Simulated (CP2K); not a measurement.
System: MoS₂, space group R3m (No. 160), 3 atoms in the primitive cell. The cell is scaled at fixed shape and fractional positions. At 17.73 Å³/atom, a = 3.160 Å, c = 18.450 Å (hexagonal axes). Computed with CP2K: PBEsol, POTENTIAL_UZH Mo GTH-PBE-q14, S GTH-PBE-q6; TZVP-MOLOPT-PBE-GTH basis, no spin polarisation, no spin-orbit coupling, 10×10×10 k mesh, Fermi-Dirac smearing of 0.05 eV.

At 17.73 Å³/atom the lowest conduction levels at the points plotted lie 1.54 eV (F), 1.59 eV (L), 2.02 eV (Γ) and 0.91 eV (the mesh minimum) above the valence top at Z.

### How does each level move from 16.66 Å³/atom to 18.79 Å³/atom?

F falls by 0.15 eV, L falls by 0.17 eV, Γ falls by 0.12 eV and the mesh minimum rises by 0.12 eV. Straight lines against ln V have slopes of −1.3 eV at F, −1.4 eV at L, −1.0 eV at Γ and +1.0 eV at the mesh minimum.

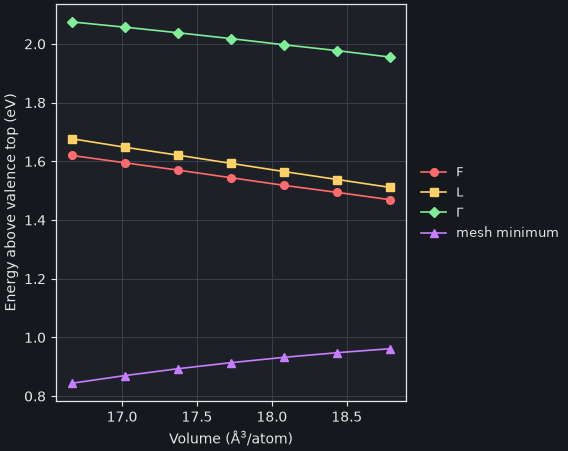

Lowest conduction level at each named k point, counted from the valence-band top at Z, and the lowest one over the whole k mesh (the mesh minimum, which lies off these points). In reduced coordinates of the cell that was run, F is (0.5, 0.5, 0), L is (0.5, 0, 0) and Z is (0.5, 0.5, 0.5).

| volume | F (eV) | L (eV) | Γ (eV) | mesh minimum (eV) |
| --- | --- | --- | --- | --- |
| 16.66 Å³/atom | 1.62 | 1.68 | 2.07 | 0.84 |
| 17.02 Å³/atom | 1.59 | 1.65 | 2.06 | 0.87 |
| 17.37 Å³/atom | 1.57 | 1.62 | 2.04 | 0.89 |
| 17.73 Å³/atom | 1.54 | 1.59 | 2.02 | 0.91 |
| 18.08 Å³/atom | 1.52 | 1.56 | 2.00 | 0.93 |
| 18.44 Å³/atom | 1.49 | 1.54 | 1.98 | 0.95 |
| 18.79 Å³/atom | 1.47 | 1.51 | 1.95 | 0.96 |

The potentials were made for another functional. The basis of atomic orbitals isn't converged, which shifts gaps and empty levels. Spin-orbit coupling is left out, which matters for Mo. LDA, GGA and most meta-GGA functionals understate gaps.

Wall times with 3 atoms in the input: PBEsol band structure, 83 s; PBEsol single point (6 runs), 74 s to 1.7 min each. They ran on one thread of Intel Xeon 6975P-C (Granite Rapids). Launch command of the longest: `OMP_NUM_THREADS=1 cp2k.psmp -i mos2_eos.inp -o mos2_eos.out`. This isn't a like-for-like benchmark. The hosts were shared with other jobs.
